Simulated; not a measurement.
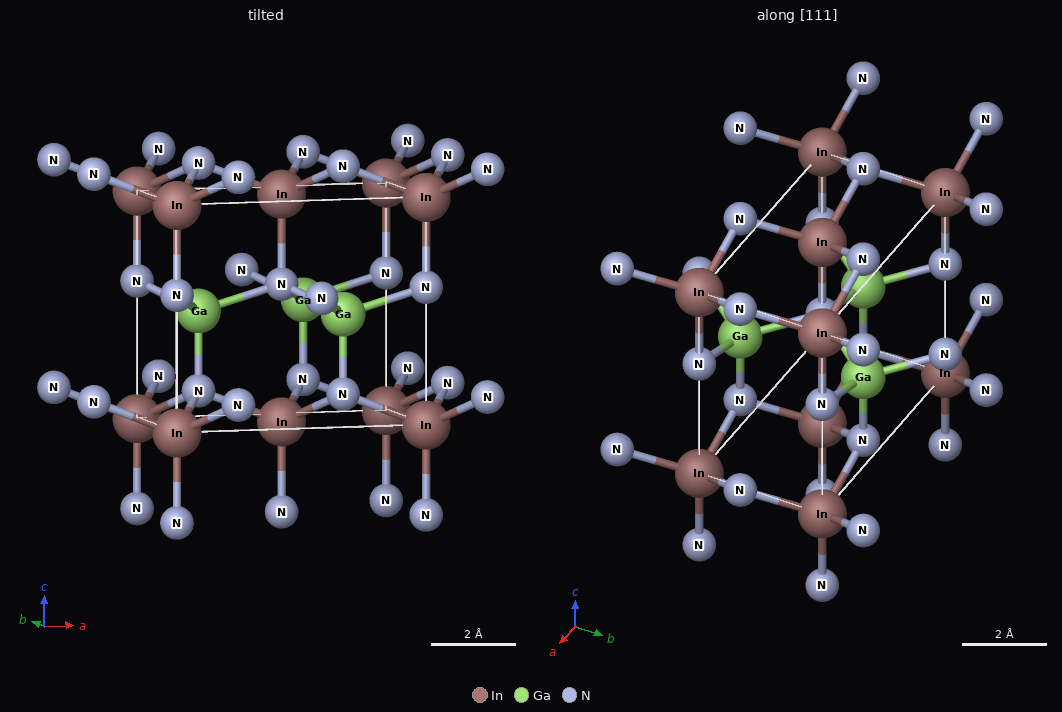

Ball-and-stick representation of a periodic structure, projected slightly off an axis and along [111]. One conventional unit cell is framed, with atoms on its boundary repeated. Some atoms of the next cells are drawn as well. Cell: a = 6.244 Å, b = 3.354 Å, c = 5.500 Å, α = 90.00°, β = 90.00°, γ = 90.00°.

Caption:

Its composition is InGaN₂. The structure has Cm (No. 8) symmetry and a base-centred monoclinic lattice. In the cell are 2 In, 2 Ga, 4 N, which makes 2 formula units. Each In atom has four N in a tetrahedral arrangement at about 2.1 to 2.2 Å around it. Each Ga atom is coordinated by four N in a distorted tetrahedral arrangement at about 1.9 to 2.2 Å. N takes two kinds of site: 2a with three In and one Ga in a distorted tetrahedral arrangement (about 2.1 to 2.2 Å to In, 1.9 Å to Ga); 2a with three Ga and one In in a tetrahedral arrangement (about 2.1 to 2.2 Å to Ga, 2.2 Å to In). The bonds build a three-dimensional framework.

The structure was taken from a structure listed in the Materials Project. The cell was then strained or its atoms displaced on purpose. It was the input of a calculation with the program.

At this level of theory the cell isn't at rest (stretched, at -9 GPa), so its distances can differ from those at equilibrium, the more so the softer the solid.

Time and hardware: the PBEsol single point behind this (4 atoms in its input) took 29 s of wall time on one thread of Intel Xeon 6975P-C (Granite Rapids), with a peak memory of 0.6 GiB. Launch command: `dft run input.yaml --threads 1 --pin off --max-ram 2560MiB --backend cpu --events-out ev --progress --plain --runs-dir out`. The host was shared, and the program was a development build.
